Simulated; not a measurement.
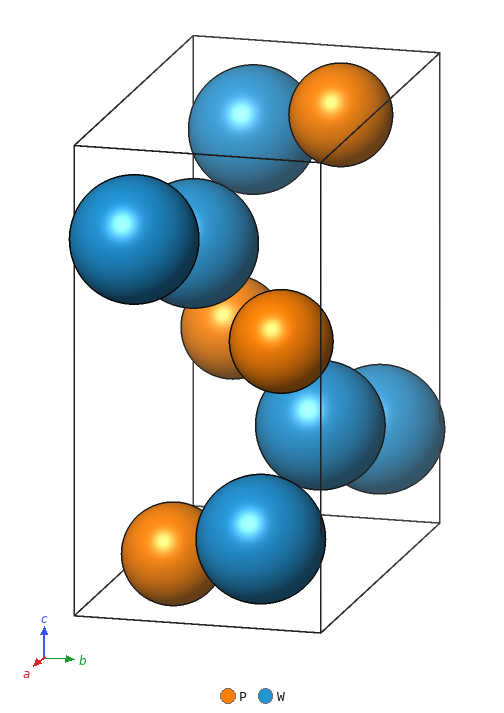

The figure gives a spheres-only picture of the atoms, viewed slightly off an axis. The parallelepiped is the simulation cell.

Here is the input:
```yaml
crystal:
  lattice:
    - [5.7399250177, 0.0, 0.0]
    - [0.0, 3.2652910412, 0.0]
    - [0.0, 0.0, 6.2074840118]
  atoms:
    - { symbol: P, position: [0.8144793434, 0.75, 0.5674862095] }
    - { symbol: P, position: [0.1855206566, 0.25, 0.4325137905] }
    - { symbol: P, position: [0.6855206566, 0.25, 0.0674862095] }
    - { symbol: P, position: [0.3144793434, 0.75, 0.9325137905] }
    - { symbol: W, position: [-0.0137933007, 0.75, 0.1873464455] }
    - { symbol: W, position: [0.0137933007, 0.25, 0.8126535545] }
    - { symbol: W, position: [0.5137933007, 0.25, 0.6873464455] }
    - { symbol: W, position: [0.4862066993, 0.75, 0.3126535545] }
basis:
  ecutwfc: 500
kpoints:
  mp_grid: { grid: [6, 12, 6] }
  band_path:
    path:
      - [[0.0, 0.0, 0.0], [0.5, 0.0, 0.0], [0.5, 0.5, 0.0], [0.0, 0.5, 0.0], [0.0, 0.0, 0.0], [0.0, 0.0, 0.5], [0.5, 0.0, 0.5], [0.5, 0.5, 0.5], [0.0, 0.5, 0.5], [0.0, 0.0, 0.5]]
      - [[0.5, 0.0, 0.0], [0.5, 0.0, 0.5]]
      - [[0.0, 0.5, 0.0], [0.0, 0.5, 0.5]]
      - [[0.5, 0.5, 0.0], [0.5, 0.5, 0.5]]
    npoints: 14
hamiltonian:
  xc: r2scan
scf:
  occupations: { method: gaussian, width: 0.1 }
  n_extra_bands: 20
output:
  forces: true
  stress: true
  eigenvalues: true
  populations: true
  dos: { projected: true, de: 0.02, nscf_kmesh: { grid: [9, 18, 9] } }
  bader: true
  write_density: true
  write_potential: true
  elf: true
  volumetric_format: npy
```
Run as:
```sh
dft run input.yaml --threads 2 --pin off --max-ram 5120MiB --backend cpu --events-out ev --progress --plain --runs-dir out
```

Results below were computed with DFT r2SCAN, scalar-relativistic, plane waves, PAW; the settings were E_cut = 500 eV, k-grid 6×12×6, Gaussian smearing of 0.1 eV, no spin polarisation.

How charged are the atoms, by the Bader scheme?

Answer. P -0.92 e; W +0.92 e.

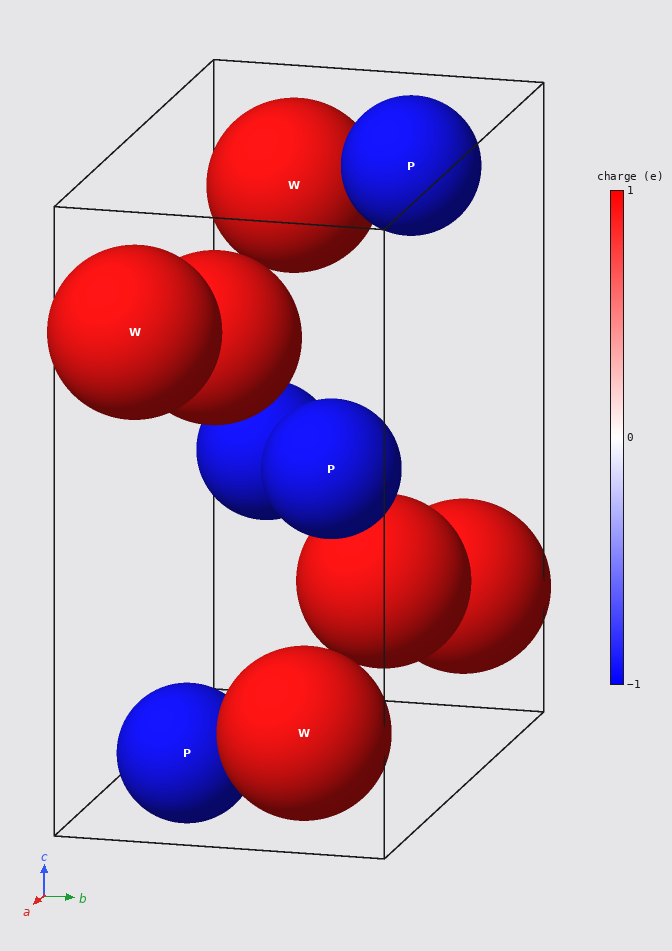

The atoms coloured by those charges.

Its origin is a structure as deposited in the Crystallography Open Database. Earlier steps of the study, as a rule a relaxation of our own, may have changed the cell and positions, so they can lie some per cent off the listed ones. An electronic-structure calculation with the program was run on it.

Timing: the r2SCAN single point behind this (8 atoms in its input) took 5.9 min on 2 threads of Intel Xeon at 2.5 GHz (Skylake/Cascade Lake), with a peak memory of 1.6 GiB. The host was shared, and the program was a development build.
